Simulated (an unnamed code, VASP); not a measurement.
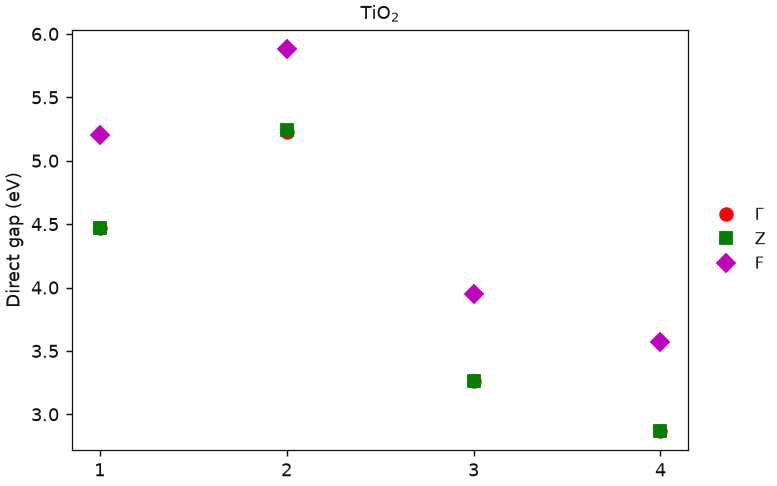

Direct gap at each named k point, by several methods on one cell of TiO₂, space group R-3m (No. 166), 3 atoms in the primitive cell; a = 2.995 Å, c = 20.945 Å (hexagonal axes). All runs are without spin-orbit coupling and carry no moments. In reduced coordinates of the cell that was run, Z is (0.5, 0.5, 0.5) and F is (0.5, 0.5, 0). The smallest gap is indirect or lies off these points.

> Which column is which method? They are G0W0@LDA, PBE, r2SCAN and HSE06.

1 is HSE06; 2 is G0W0@LDA; 3 is r2SCAN; 4 is PBE.

```csv
method,program,Γ (eV),Z (eV),F (eV)
PBE,unnamed code,2.87,2.87,3.57
r2SCAN,unnamed code,3.26,3.26,3.95
HSE06,unnamed code,4.47,4.47,5.20
G0W0@LDA,VASP,5.23,5.24,5.88
```

Settings. PBE: unnamed-code PAW, 10×10×10 k mesh, 420 eV cutoff, Fermi-Dirac smearing of 0.05 eV (unnamed code). r2SCAN: unnamed-code PAW, 10×10×10 k mesh, 500 eV cutoff, Fermi-Dirac smearing of 0.05 eV (unnamed code). HSE06: unnamed-code PAW, 8×8×8 k mesh, 420 eV cutoff, Fermi-Dirac smearing of 0.05 eV (unnamed code). G0W0@LDA: LDA, VASP PAW LDA potentials, release 64 (Ti_sv_GW, O_GW), 6×6×6 k mesh, 500 eV cutoff, Gaussian smearing of 0.01 eV (VASP 6.6.1), G0W0 with GW iterations 1, cutoff of the response function 150 eV, frequency points 50 and empty bands 226.

These are four of the 7 methods that were run on this cell. Runs that lie over 0.07 eV from the median of the programs for their method weren't drawn. The runs come from different programs and meshes, which adds differences of its own. The usual form of TiO2 is rutile or anatase. LDA, GGA and most meta-GGA functionals understate gaps. r2SCAN and HSE06: the PAW data sets were made with another functional. HSE06: the k mesh is thin for exact exchange. G0W0@LDA: bands, screening cutoff and mesh are small and nothing is extrapolated, so the quasiparticle values aren't converged. Over all k points computed the smallest gap is 2.69 eV in PBE (mesh alone), 3.04 eV in r2SCAN, 4.28 eV in HSE06 (mesh alone) and 5.06 eV in G0W0@LDA (mesh alone). The GW values are at finite bands, cutoffs and mesh, short of the basis limit.

Wall times: PBE single point in the unnamed code, 4 s on 2 threads; r2SCAN band structure in the unnamed code, 25 s on one thread; HSE06 band structure in the unnamed code, 2.5 min on one NVIDIA H100 GPU, with 2 threads. They ran on 1 to 4 threads or MPI ranks of various AMD EPYC, Arm Neoverse and Intel Xeon processors, plus one NVIDIA H100 GPU for one of the runs. Each time covers all that its run computed. The hosts were shared with other jobs. The unnamed code was a development build.
